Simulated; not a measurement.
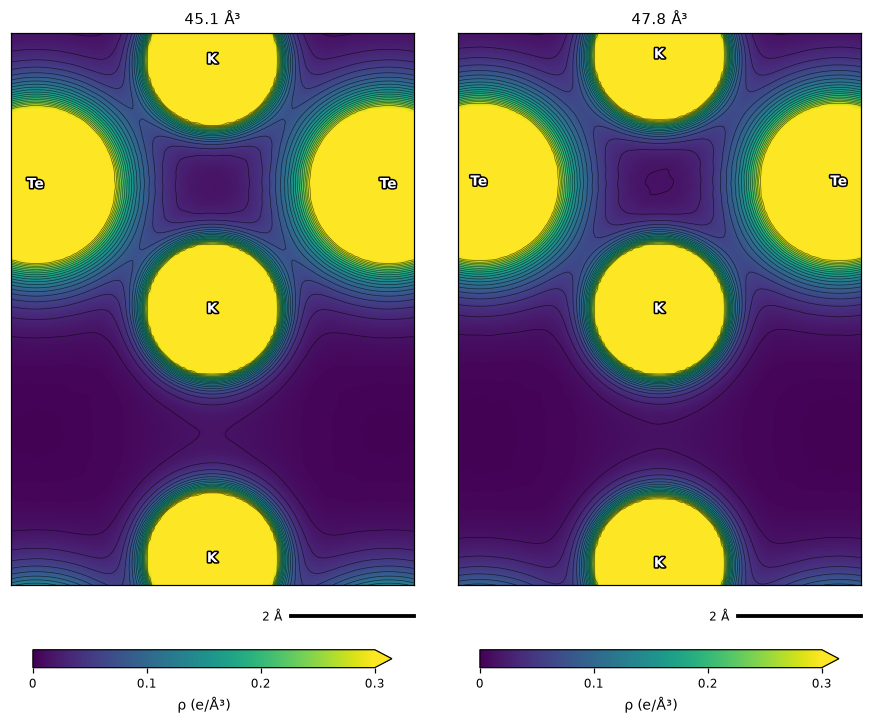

K2Te. The valence pseudo-density of cells scaled evenly to different volumes (given per atom above each panel), on the (101̄) plane of each (indices in the axes of the cell below), at one length scale and on one colour scale.

Method: DFT PBE, scalar-relativistic, plane waves, PAW.

In a PAW calculation such maps are meaningful between the atoms, not at the nuclei.

The largest cell:

```yaml
crystal:
  lattice:
    - [0.00000, 4.15566, 4.15566]
    - [4.15566, 0.00000, 4.15566]
    - [4.15566, 4.15566, 0.00000]
  atoms:
    - { symbol: K, position: [0.25000, 0.25000, 0.25000] }
    - { symbol: K, position: [0.75000, 0.75000, 0.75000] }
    - { symbol: Te, position: [0.00000, 0.00000, 0.00000] }
```

| volume (Å³/atom) | K–Te contact in the plane (Å) | ρ at its midpoint (e/Å³) | pressure (GPa) | gap on the mesh (eV) | 
| --- | --- | --- | --- | --- |
| 45.06 | 3.528 | 0.099 | 0.4 | 2.21 | 
| 46.45 | 3.564 | ? | ? | ? | 
| 47.84 | 3.599 | 0.090 | −0.4 | 2.07 | 

Q: Estimate the missing row, and compare with the calculation.

A: Over the known rows ln ρ falls by 1.34 per Å of K–Te distance (the line through the two), which gives 0.094 e/Å³ at 3.564 Å; the calculation gives 0.094 e/Å³. For the pressure, a straight line in volume between the neighbouring rows gives 0.0 GPa; the calculation gives 0.0. For the gap on the mesh, a straight line in volume between the neighbouring rows gives 2.14 eV; the calculation gives 2.14.

Wall-clock times with 3 atoms in the input: PBE single point (2 runs), 1.4 to 1.5 s each; PBE cell relaxation, 4.7 s. They ran on 2 threads (processor not recorded). Launch command: `dft run input.yaml --threads 2 --pin off --max-ram 5120MiB --backend cpu --events-out ev --progress --plain --runs-dir out`. Each time covers all that its run computed. The program was a development build.
